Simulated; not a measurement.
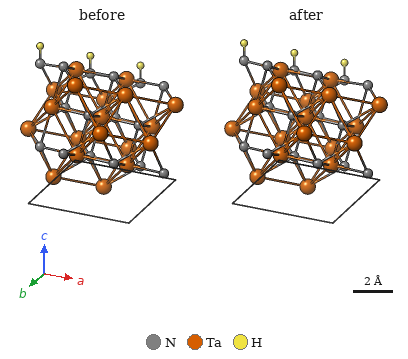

The structure of a slab of composition Ta$_{6}$HN$_{6}$ (cut from the P6_3/mmc phase) before (left) and after (right) a constrained relaxation, at one scale.

A ball-and-stick model of the 2 × 1 repeat of the cell, outlined in the plane, without the vacuum, seen from a free direction.

Case: H put at a top N site. The slab is the (1 0 0) face of TaN with H on it. 5 atoms are held fixed.

The calculation used DFT r2SCAN, scalar-relativistic, plane waves, PAW.

Input file:
```yaml
crystal:
  lattice:
    - [2.9016586662, 0.0, 0.0]
    - [0.0, 5.8915240703, 0.0]
    - [0.0, 0.0, 25.7010936481]
  atoms:
    - { symbol: "N", position: [0.0, 0.25, 0.3307252258] }
    - { symbol: Ta, position: [0.5, 0.0, 0.3633167068] }
    - { symbol: Ta, position: [0.5, 0.5, 0.3633167068] }
    - { symbol: "N", position: [0.0, 0.75, 0.3959081879] }
    - { symbol: "N", position: [0.5, 0.25, 0.4284996689] }
    - { symbol: Ta, position: [0.0, 0.0009880139, 0.4610333822] }
    - { symbol: Ta, position: [0.0, 0.4990119861, 0.4610333822] }
    - { symbol: "N", position: [0.5, 0.75, 0.4943033698] }
    - { symbol: "N", position: [0.0, 0.25, 0.5276441358] }
    - { symbol: Ta, position: [0.5, -0.012975881, 0.5583506269] }
    - { symbol: Ta, position: [0.5, 0.512975881, 0.5583506269] }
    - { symbol: "N", position: [0.0, 0.75, 0.583414376] }
    - { symbol: H, position: [0.0, 0.75, 0.6231014031] }
basis:
  ecutwfc: 500
kpoints:
  mp_grid: { grid: [10, 5, 1] }
hamiltonian:
  xc: r2scan
scf:
  occupations: { method: gaussian, width: 0.1 }
output:
  forces: true
  eigenvalues: true
  write_density: true
  write_potential: true
  elf: true
  volumetric_format: npy
relax:
  adjacent_minimum: "off"
  f_tol: 0.03
  max_steps: 70
  constraints: [{ sites: [0, 1, 2, 3, 4] }]
efield:
  axis: 3
  dipole_correction: true
  ramp_width: 0.04
```

Launched with:
```bash
dft run input.yaml --threads 4 --pin off --max-ram 10240MiB --backend cpu --events-out ev --progress --plain --runs-dir out
```

What changed between the two?

Answer. The atom that moves furthest is N12 (0.17 Å along the normal (+c)). Largest moves by element: N 0.17 Å, H 0.17 Å, Ta 0.08 Å. The cell stays as it was. Near-neighbour distances that change, for instance: Ta10–N12 2.114 → 2.231 Å, Ta10–Ta11 3.099 → 2.986 Å, Ta10–Ta11 (another image) 2.793 → 2.905 Å, N9–Ta10 2.265 → 2.188 Å. Among the angles between lasting bonds that change: Ta10–N12–Ta11 144.5° → 133.9°, Ta10–N8–Ta11 80.6° → 86.2°, Ta10–N12–Ta10 86.7° → 81.1°. After 5 accepted moves (6 points after the start) the energy has fallen by 0.564 eV per cell of the calculation. The largest force component left free by the constraints goes from 2.9 to 0.005 eV/Å. The line search rejected the trial step at point 5 of the run, counted from 0. Cost: 2 min on 4 threads of Intel(R) Xeon(R) 6975P-C (Granite Rapids), with other jobs on the host, peak memory 2.2 GiB.

Limits of the set-up: the cell has an odd number of electrons but was run without spin polarisation; the periodic images lie only 2.9 Å apart, so the values are limited by the cell's size.
